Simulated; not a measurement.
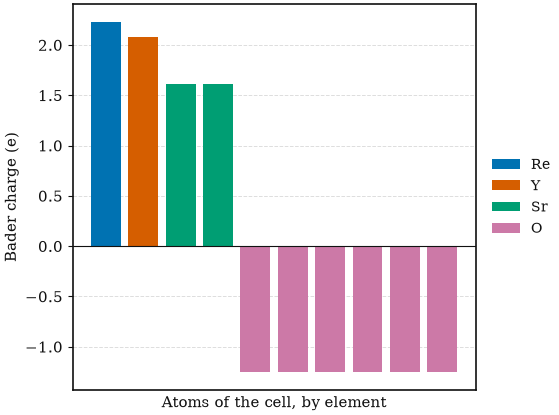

Figure made from data computed with an electronic-structure code.

Bader charges of the atoms (positive: electrons lost).

This input was run:

```
crystal:
  lattice:
    - [0.0, 4.119673, 4.119673]
    - [4.119673, 0.0, 4.119673]
    - [4.119673, 4.119673, 0.0]
  atoms:
    - { symbol: Re, position: [0.0, 0.0, 0.0] }
    - { symbol: O, position: [0.75, 0.25, 0.25] }
    - { symbol: O, position: [0.25, 0.75, 0.25] }
    - { symbol: O, position: [0.25, 0.75, 0.75] }
    - { symbol: O, position: [0.75, 0.25, 0.75] }
    - { symbol: O, position: [0.25, 0.25, 0.75] }
    - { symbol: O, position: [0.75, 0.75, 0.25] }
    - { symbol: "Y", position: [0.5, 0.5, 0.5] }
    - { symbol: Sr, position: [0.25, 0.25, 0.25] }
    - { symbol: Sr, position: [0.75, 0.75, 0.75] }
  symmetry: { tolerance: 0.0003 }
kpoints:
  mp_grid: { grid: [7, 7, 7], shift: [0, 0, 0] }
  band_path:
    path:
      - [0.0, 0.0, 0.0]
      - [0.5, 0.0, 0.5]
      - [0.625, 0.25, 0.625]
      - [0.375, 0.375, 0.75]
      - [0.0, 0.0, 0.0]
      - [0.5, 0.5, 0.5]
      - [0.5, 0.25, 0.75]
      - [0.5, 0.0, 0.5]
    npoints: 8
magnetization:
  spin_polarized: false
scf:
  occupations: { method: fermi_dirac }
  lower_state_search: "off"
  max_iter: 200
hamiltonian:
  pseudopotentials: { kind: paw }
  xc: pbe
basis:
  ecutwfc: 420
  fft_grid_basis: typed
output:
  forces: true
  stress: true
  eigenvalues: true
  bader: true
  populations: true
  elf: true
  write_potential: true
  volumetric_format: npy
  dos:
    e_range: [-12, 8]
    de: 0.05
    projected: { site_lists: { O: [O], Re: [Re], Sr: [Sr], "Y": ["Y"] } }
checkpoint:
  read: saved_state
```

> What are the charges by element?

The Bader charges are Re +2.23 e, Y +2.08 e, Sr +1.61 e and O −1.26 e. Summed over the cell, Sr gives up most (3.2 e) and O takes most (7.5 e).

The atoms aren't at rest in this cell (largest force 4.6 eV/Å), so the relaxed material can differ. Spin-orbit coupling is left out, which matters for Re.

Cost: the run behind this (10 atoms in its input) took 80 s on one thread (processor not recorded). The program was a development build.
